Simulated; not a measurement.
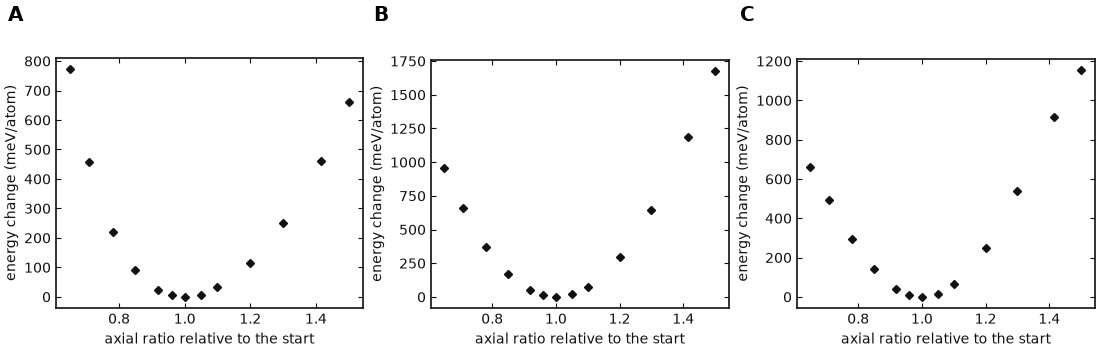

Each panel shows the energy change against relative axial ratio for one of these solids: BN, F-43m (No. 216), 6.0 Å³/atom, path tetragonal; BP, F-43m (No. 216), 11.8 Å³/atom, path tetragonal; CaF₂, Fm-3m (No. 225), 13.6 Å³/atom, path tetragonal.

Computed with an electronic-structure code: deformation of a crystal at fixed volume, lengths along the axis scaled against those across it, fractional coordinates fixed, by plane-wave density functional theory with PAW datasets, free energies less that of the undisturbed cell, pressure positive in compression; scalar-relativistic. Level: PBE, no spin polarisation.

Match the panels to the solids.

Answer. A is CaF₂ (energy change from 0 meV/atom to 772 meV/atom); B is BN (energy change from 0 meV/atom to 1676 meV/atom); C is BP (energy change from 0 meV/atom to 1152 meV/atom).

For BN, limits of the calculation: gap closes along the scan on a mesh chosen for the insulator.

For BP, limits of the calculation: gap closes along the scan on a mesh chosen for the insulator.

For CaF₂, limits of the calculation: coarse k mesh; cutoff under the advised one; reference crystal is not relaxed.

Time and hardware: 39 of the runs behind this (PBE single point; inputs of 2 to 3 atoms) took 0.44 to 4.3 s of wall time each (median 1.6 s), on one thread of Arm Neoverse V2. Launch command: `dft run input.yaml --threads 1 --pin off --max-ram 2560MiB --backend cpu --events-out ev --progress --plain --runs-dir out`. The hosts were shared with other jobs. The program was a development build.
